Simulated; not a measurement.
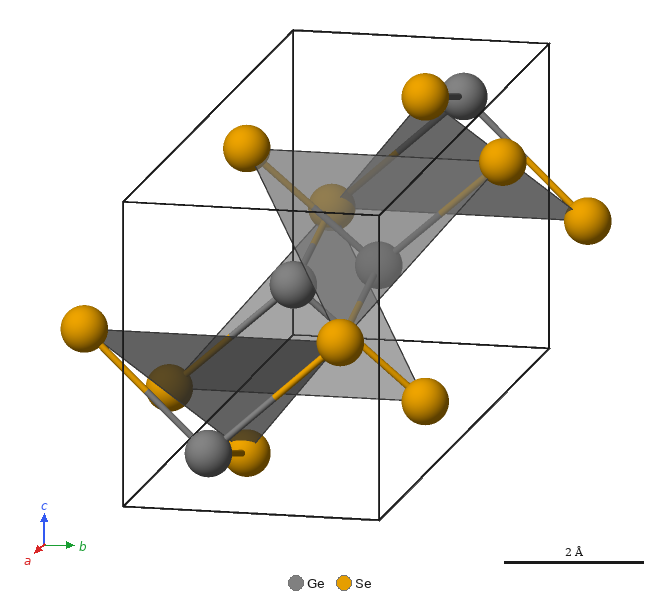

The figure gives a polyhedral picture of the atoms, viewed slightly off an axis. The conventional unit cell is drawn as a box. A few atoms beyond the faces are included.

GeSe, space group Pnma (No. 62), a = 11.010 Å, b = 3.804 Å, c = 4.536 Å, α = 90.00°, β = 90.00°, γ = 90.00°. The initial geometry was a structure as deposited in the Crystallography Open Database. Earlier steps of the study may have refined or changed the cell and positions. A calculation with the program used it as input.

This one geometry was computed with an electronic-structure code (DFT, plane waves, PAW) at five levels of theory: r2SCAN, PBE0, PBE, PBE with spin-orbit coupling and HSE06.

Question: Which level gives the highest pressure at this volume, and what does that say about its equilibrium volume?

Answer: Highest: PBE (2.3 GPa) and PBE with spin-orbit coupling (2.3 GPa), which points to the largest equilibrium volume. Lowest, with the smallest volume: PBE0 (0.4 GPa) and HSE06 (0.4 GPa). Levels within 0.5 GPa of each other can't be told apart.

Question: How does the band gap change with the level of theory?

Answer: PBE with spin-orbit coupling: a gap of 0.80 eV, direct; PBE: a gap of 0.83 eV, direct; r2SCAN: a gap of 1.04 eV, direct; HSE06: a gap of 1.35 eV, direct; PBE0: a gap of 2.00 eV, direct.

Question: Collect the results in a table.

Answer:
| level | cutoff (eV) | k-mesh of the run's cell | gap (eV) | pressure (GPa) |
| --- | --- | --- | --- | --- |
| r2SCAN | 500 | 2×6×6 | 1.04 | 0.9 |
| PBE0 | 420 | 2×4×4 | 2.00 | 0.4 |
| PBE | 420 | 2×6×6 | 0.83 | 2.3 |
| PBE with spin-orbit coupling | 420 | 2×6×6 | 0.80 | 2.3 |
| HSE06 | 420 | 2×4×4 | 1.35 | 0.4 |

Gaps are taken on the k-mesh, the band path or extra points of each run.

Time and hardware: 5 timed runs behind this (inputs of 8 atoms) took 9.8 s to 2.3 min of wall time each (median 23 s), on 2 threads of AMD EPYC 7R13 (Zen 3), plus one NVIDIA H100 GPU for 3 of the runs. Of these: r2SCAN single point, 23 s on 2 threads; PBE band structure, 23 s on 2 threads; PBE0 single point, 2.1 min on one NVIDIA H100 GPU, with 2 threads; HSE06 single point, 2.3 min on one NVIDIA H100 GPU, with 2 threads. Each time covers all that its run computed. The hosts were shared with other jobs. The program was a development build.
